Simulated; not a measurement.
## What a change does: single-point calculation on MgO

System: MgO (2 atoms in the cell).
Method of run A: DFT, PBE, plane waves, PAW, no spin polarisation.

The structure derives from a Materials Project entry. Text and figures count atoms from 1; the logs count them from 0 in places.

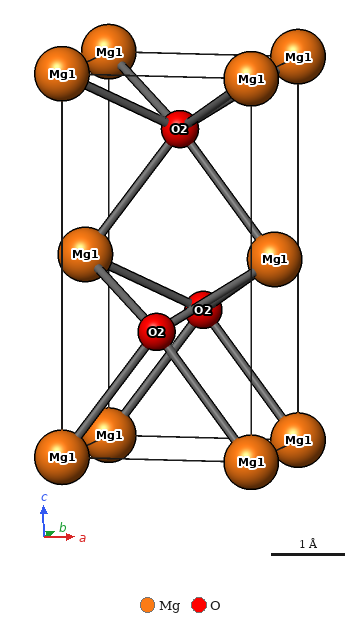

Figure 1. The structure as given in the input (ball-and-stick view of the cell 2 times as large as that of the calculation, set on its symmetry axes, seen slightly off an axis; atoms are numbered from 1 in the order of the input).

The input, run A:
```yaml
crystal:
  lattice:
    - [2.8055268745, 0.0, 0.0]
    - [-1.4027634373, 2.6586305066, 0.0]
    - [0.0, 0.0, 2.6797873418]
  atoms:
    - { symbol: Mg, position: [0.0, 0.0, 0.0] }
    - { symbol: O, position: [0.3333333333, 0.6666666667, 0.5] }
basis:
  ecutwfc: 420
kpoints:
  mp_grid: { grid: [12, 12, 8] }
hamiltonian:
  xc: pbe
scf:
  occupations: { method: gaussian, width: 0.05 }
  initial_density: { chi_scale: 0.3 }
  n_extra_bands: 16
output:
  forces: true
  eigenvalues: true
  stress: true
```

Command:
```bash
dft run input.yaml --threads 1 --pin off --max-ram 2560MiB --backend cpu --events-out ev --progress --plain --runs-dir out
```

Hardware: 1 thread of Intel Xeon (Granite Rapids), 32 GiB of memory available, shared host.

Output, shortened to warnings, some set-up lines, iterations and results (run A):
```
Basis set: ecut = 420 eV, 397 PW (Γ), exchange–correlation on 40×48×36 points (8 copies of the dense FFT grid, shifted against one another)
Symmetry: 4 space group operations
k-points: 215 of 1152 (time reversal used)
Initial density: superposition of atomic densities (chi_scale 0.3, normalization cell, long waves kept (reshape's long-wave potential 0.00 eV rms))
[...]
SCF iter   1: F=—  HF=-2501.740074 eV  |F-HF|=—  |Δ(HF+E_count)|=         —  Δρ=4.09e-1  dr2=3.13e1  ethr=3.10e-3  ⟨swp⟩=6.0  Hψ=25620  notcnv=0  defer=1404
SCF iter   2: F=—  HF=-2497.866725 eV  |F-HF|=—  |Δ(HF+E_count)|=    3.87e0  Δρ=2.76e-1  dr2=1.54e1  ethr=3.10e-3  ⟨swp⟩=2.5  Hψ=9900  notcnv=0  defer=2124
SCF iter   3: F=—  HF=-2493.518986 eV  |F-HF|=—  |Δ(HF+E_count)|=    4.35e0  Δρ=4.25e-2  dr2=4.83e-1  ethr=3.10e-3  ⟨swp⟩=4.0  Hψ=8438  notcnv=0  defer=2134
SCF iter   4: F=—  HF=-2493.399390 eV  |F-HF|=—  |Δ(HF+E_count)|=   1.20e-1  Δρ=9.21e-3  dr2=1.68e-2  ethr=3.02e-3  ⟨swp⟩=2.1  Hψ=8174  notcnv=0  defer=2166
SCF iter   5: F=—  HF=-2493.398517 eV  |F-HF|=—  |Δ(HF+E_count)|=   8.73e-4  Δρ=7.62e-4  dr2=4.34e-5  ethr=1.05e-4  ⟨swp⟩=2.3  Hψ=4911  notcnv=0  defer=2166
SCF iter   6: F=—  HF=-2493.398530 eV  |F-HF|=—  |Δ(HF+E_count)|=   1.27e-5  Δρ=1.72e-4  dr2=6.78e-6  ethr=2.72e-7  ⟨swp⟩=2.0  Hψ=4815  notcnv=0  defer=2166
SCF iter   7: F=—  HF=-2493.398529 eV  |F-HF|=—  |Δ(HF+E_count)|=   7.72e-7  Δρ=2.92e-5  dr2=2.10e-7  ethr=4.24e-8  ⟨swp⟩=1.9  Hψ=3381  notcnv=0  defer=2166
SCF iter   8: F=-2493.398529 eV  HF=-2493.398529 eV  |F-HF|=1.41e-9  |Δ(HF+E_count)|=   1.86e-8  Δρ=4.52e-6  dr2=3.28e-9  ethr=6.25e-10  ⟨swp⟩=11.1  Hψ=32630  notcnv=0
SCF 1 converged in 8 iterations: F = -2493.398529 eV  dr2 = 3.28e-9
SCF converged after 8 iterations
Free energy (F): -2493.398529 eV
Harris-Foulkes:  -2493.398529 eV  (|F-HF|=1.41e-9)
Internal energy: -2493.398529 eV  (E = F + TS)
E sigma→0 (E₀):  -2493.398529 eV
Fermi energy:    9.508854 eV
--- Per-component energies (eV) ---
  E_band       = -305.864610
  E_kinetic    = 254.459094
  E_local      = -1659.444700  (includes V_loc(G=0)·N_el)
  E_nonlocal   = 142.856194
  E_hartree    = 576.729027
  E_xc         = -104.822347
  E_vxc        = -134.297423  (∫ρ·V_xc dr)
  E_paw        = -450.117949  (= ΣΔE_a)
  E_vpaw       = -62.898121  (= ΣTr[D̂ρ^β])
  E_aug_tail   = 0.002459  (compensation charges beyond the density's cutoff)
  E_ewald      = -1253.060308
  E_smearing   = -0.000000  (= −TS)
  E_closure    = 0.000000  (closes the sum)
  Σ components = -2493.398529   (vs F -2493.398529, Δ=0.00e0)
--- Forces (eV/Å), atoms counted from 1 ---
  atom   1  Mg     0.00000000    -0.04699187     0.00000000
  atom   2  O     -0.00000000     0.04685215     0.00000000
  max |Σ_I F_I| component: 1.40e-4 eV/Å
--- Stress (GPa, compression-positive) ---
       12.818430       0.000000       0.000000
        0.000000     -10.718516       0.000000
        0.000000       0.000000       0.458086
  P = ⅓ Tr σ = 0.8527 GPa (8.527 kbar)
```

For run B the input was changed thus:
```diff
-  initial_density: { chi_scale: 0.3 }
-  n_extra_bands: 16
+  write_density: true
+  write_potential: true
+  elf: true
+  volumetric_format: npy
```

Predict how the results change.

Both reach the same energy, so the change doesn't alter the result. The SCF takes 6 iterations against 8. On the same kind of shared host run B took about 0.61 times as long. The two runs start from different initial densities, which also moves the count.

Output, shortened to warnings, some set-up lines, iterations and results (run B):
```
Basis set: ecut = 420 eV, 397 PW (Γ), exchange–correlation on 40×48×36 points (8 copies of the dense FFT grid, shifted against one another)
Symmetry: 4 space group operations
k-points: 215 of 1152 (time reversal used)
Initial density: superposition of atomic densities (neutral atoms: chi_scale 0, normalization atom), corrected by the library's trained network
[...]
SCF iter   1: F=—  HF=-2493.398368 eV  |F-HF|=—  |Δ(HF+E_count)|=         —  Δρ=2.02e-3  dr2=6.78e-4  ethr=1.77e-3  ⟨swp⟩=5.6  Hψ=15292  notcnv=0
SCF iter   2: F=—  HF=-2493.398443 eV  |F-HF|=—  |Δ(HF+E_count)|=   7.50e-5  Δρ=9.09e-4  dr2=1.34e-4  ethr=4.24e-6  ⟨swp⟩=2.5  Hψ=5996  notcnv=0
SCF iter   3: F=—  HF=-2493.398520 eV  |F-HF|=—  |Δ(HF+E_count)|=   7.68e-5  Δρ=1.71e-4  dr2=2.50e-6  ethr=8.35e-7  ⟨swp⟩=2.0  Hψ=3226  notcnv=0
SCF iter   4: F=—  HF=-2493.398529 eV  |F-HF|=—  |Δ(HF+E_count)|=   8.82e-6  Δρ=3.61e-5  dr2=9.24e-8  ethr=1.56e-8  ⟨swp⟩=2.0  Hψ=4069  notcnv=0
SCF iter   5: F=-2493.398529 eV  HF=-2493.398529 eV  |F-HF|=1.10e-8  |Δ(HF+E_count)|=   3.45e-7  Δρ=6.67e-6  dr2=3.33e-9  ethr=5.77e-10  ⟨swp⟩=2.6  Hψ=4106  notcnv=0
SCF iter   6: F=-2493.398529 eV  HF=-2493.398529 eV  |F-HF|=1.18e-11  |Δ(HF+E_count)|=   1.24e-8  Δρ=5.72e-7  dr2=3.82e-11  ethr=2.08e-11  ⟨swp⟩=4.9  Hψ=12680  notcnv=0
SCF 1 converged in 6 iterations: F = -2493.398529 eV  dr2 = 3.82e-11
SCF converged after 6 iterations
Free energy (F): -2493.398529 eV
Harris-Foulkes:  -2493.398529 eV  (|F-HF|=1.18e-11)
Internal energy: -2493.398529 eV  (E = F + TS)
E sigma→0 (E₀):  -2493.398529 eV
Fermi energy:    9.508805 eV
--- Per-component energies (eV) ---
  E_band       = -305.864455
  E_kinetic    = 254.459373
  E_local      = -1659.445056  (includes V_loc(G=0)·N_el)
  E_nonlocal   = 142.856267
  E_hartree    = 576.729208
  E_xc         = -104.822391
  E_vxc        = -134.297477  (∫ρ·V_xc dr)
  E_paw        = -450.118082  (= ΣΔE_a)
  E_vpaw       = -62.898339  (= ΣTr[D̂ρ^β])
  E_aug_tail   = 0.002459  (compensation charges beyond the density's cutoff)
  E_ewald      = -1253.060308
  E_smearing   = -0.000000  (= −TS)
  E_closure    = -0.000000  (closes the sum)
  Σ components = -2493.398529   (vs F -2493.398529, Δ=0.00e0)
--- Forces (eV/Å), atoms counted from 1 ---
  atom   1  Mg     0.00000000    -0.04696773     0.00000000
  atom   2  O     -0.00000000     0.04696567     0.00000000
  max |Σ_I F_I| component: 2.06e-6 eV/Å
--- Stress (GPa, compression-positive) ---
       12.818111       0.000000       0.000000
        0.000000     -10.719193       0.000000
        0.000000       0.000000       0.457489
  P = ⅓ Tr σ = 0.8521 GPa (8.521 kbar)
```

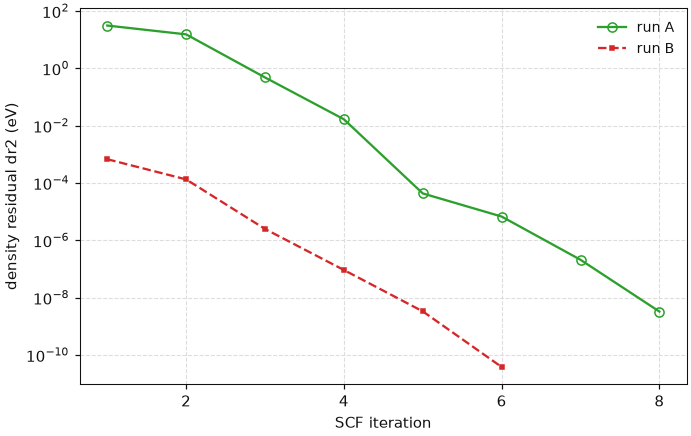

Figure 2. Convergence of the two runs: density residual dr2 against the SCF iteration. Run A takes 8 iterations in all, and run B takes 6.

The two runs side by side:

| quantity | run A | run B |
| --- | --- | --- |
| outcome | converged | converged |
| free energy per atom (eV) | −1246.6993 | −1246.6993 |
| gap on the mesh (eV) | 2.82 | 2.82 |
| pressure (GPa) | 0.85 | 0.85 |
| largest force (eV/Å) | 0.047 | 0.047 |
| SCF iterations | 8 | 6 |
| irreducible k-points | 215 | 215 |
| plane waves at Γ | 397 | 397 |
| wall time (shared host) | 4.8 s | 3 s |
